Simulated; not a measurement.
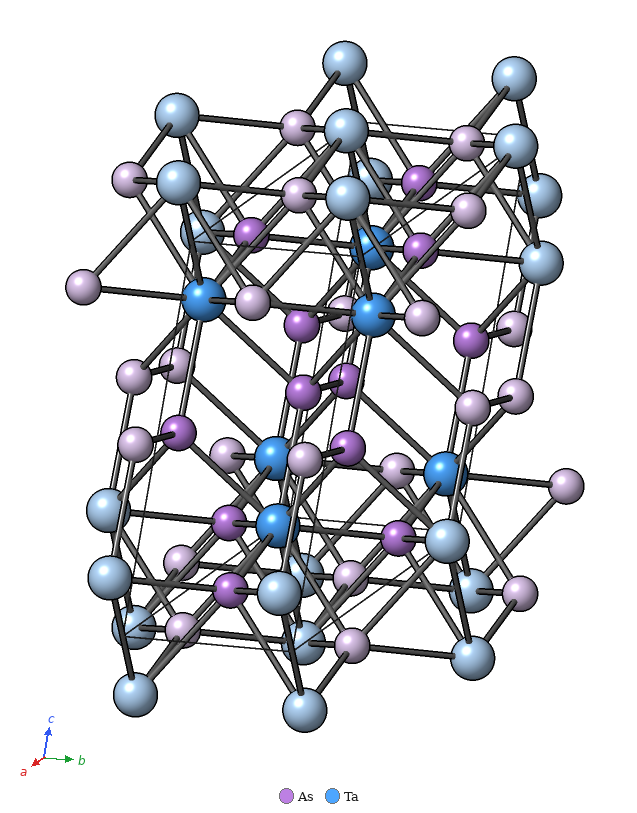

The crystal in a ball-and-stick representation, seen slightly off an axis. The parallelepiped is the conventional unit cell. Periodic images bonded to atoms of the box are shown as well, in fainter colours.

TaAs2, space group C2/m (No. 12), a = 9.437 Å, b = 3.419 Å, c = 7.838 Å, α = 90.00°, β = 119.70°, γ = 90.00°. Source of the structure: a structure listed in the Materials Project. Earlier steps of the study, as a rule a relaxation of our own, may have changed the cell and positions, so they can lie some per cent off the listed ones. It was run through an electronic-structure code as a DFT input.

This one geometry was computed with an electronic-structure code (DFT, plane waves, PAW) at four levels of theory: LDA, r2SCAN, PBE with spin-orbit coupling and PBEsol.

Question: Which level gives the highest pressure at this volume, and what does that say about its equilibrium volume?

Answer: Highest: PBE with spin-orbit coupling (-0.1 GPa), which points to the largest equilibrium volume. Lowest, with the smallest volume: LDA (-8.0 GPa). Levels within 0.5 GPa of each other can't be told apart.

Question: How does the band gap change with the level of theory?

Answer: All levels give a metal.

Question: Collect the results in a table.

Answer:
| level | cutoff (eV) | k-mesh of the run's cell | gap (eV) | pressure (GPa) |
| --- | --- | --- | --- | --- |
| LDA | 420 | 10×10×4 | metal | -8.0 |
| r2SCAN | 500 | 10×10×4 | metal | -2.3 |
| PBE with spin-orbit coupling | 420 | 10×10×4 | metal | -0.1 |
| PBEsol | 420 | 10×10×4 | metal | -5.1 |

Gaps are taken on the k-mesh, the band path or extra points of each run.

Wall times with 6 atoms in the input: PBEsol single point, 9.2 s; LDA single point, 9.5 s; r2SCAN single point, 23 s; PBE single point with spin-orbit coupling, 1.8 min. They ran on 4 threads of Arm Neoverse V2. Launch command: `dft run input.yaml --threads 4 --pin off --max-ram 7168MiB --backend cpu --events-out ev --progress --plain --runs-dir out`. The times give a sense of scale, and aren't a controlled comparison. The hosts were shared, so the times are rough. The program was a development build.
